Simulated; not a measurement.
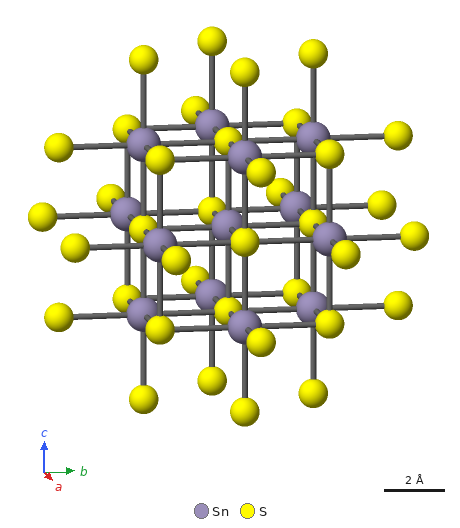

Reference structure: crystalline SnS (built on the measured structure type). The picture is a ball-and-stick view of the conventional cell (4 times the calculation's cell), seen slightly off an axis. Lengths and directions refer to the drawn axes.

Level of theory: DFT, r2SCAN, plane waves, PAW. Settings: plane-wave cutoff 500 eV; k-point mesh 8 × 8 × 8; occupations fermi dirac; smearing width 0.02 eV; no spin polarisation.

Now this is done to it. The cell is strained by +1.5 % along [1 1 0], −1.5 % along [1 −1 0], none along the third axis (volume 0.0 %), the atoms keeping their fractional coordinates. No relaxation follows.

The input:
```yaml
crystal:
  lattice:
    - [0.0430375821, 2.8884283289, 2.8884283289]
    - [2.8884283289, 0.0430375821, 2.8884283289]
    - [2.931465911, 2.931465911, 0.0]
  atoms:
    - { symbol: Sn, position: [0.5, 0.5, 0.5] }
    - { symbol: S, position: [0.0, 0.0, 0.0] }
kpoints:
  mp_grid: { grid: [8, 8, 8] }
  band_path:
    path:
      - [0.0, 0.0, 0.0]
      - [0.5, 0.0, 0.5]
      - [0.625, 0.25, 0.625]
      - [0.375, 0.375, 0.75]
      - [0.5, 0.5, 0.5]
      - [0.5, 0.25, 0.75]
      - [0.5, 0.475, 0.525]
      - [-0.064697, -0.025391, 0.456462]
      - [-0.061768, 0.449137, -0.002035]
    npoints: 1
hamiltonian:
  xc: r2scan
scf:
  occupations: { method: fermi_dirac, width: 0.02 }
  n_extra_bands: 4
output:
  forces: true
  stress: true
  eigenvalues: true
  write_density: true
  write_potential: true
  elf: true
  volumetric_format: npy
```

Command:
```bash
dft run input.yaml --threads 4 --pin off --max-ram 4608MiB --backend cpu --events-out ev --progress --plain --runs-dir out
```

Q: What is the effect?

A: The space group (tolerance 0.01 Å) goes from Fm-3m (No. 225) to Immm (No. 71). The energy rises by 1.4 meV per atom. The pressure goes from 0.9 to 0.9 GPa. The principal stresses (compression positive) are 1.5 GPa along [1 −1 0], 0.9 GPa along c, 0.3 GPa along [1 1 0]. All forces vanish by symmetry.

The changed structure in the same view:

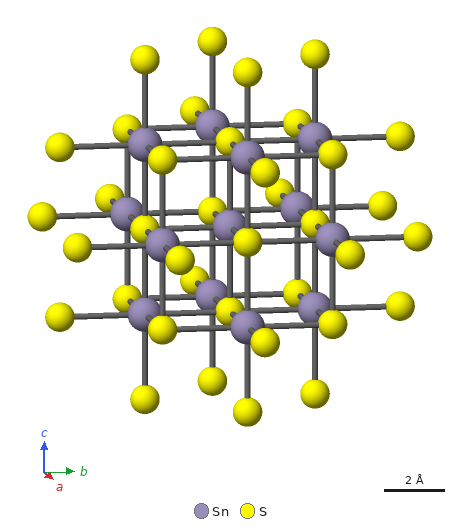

Cost: of two timed runs behind this (r2SCAN single point; inputs of 2 atoms), the shorter took 1.5 s of wall time and the longer 3.7 s, on 4 threads of Arm Neoverse V1. The hosts were shared with other jobs. The program was a development build.
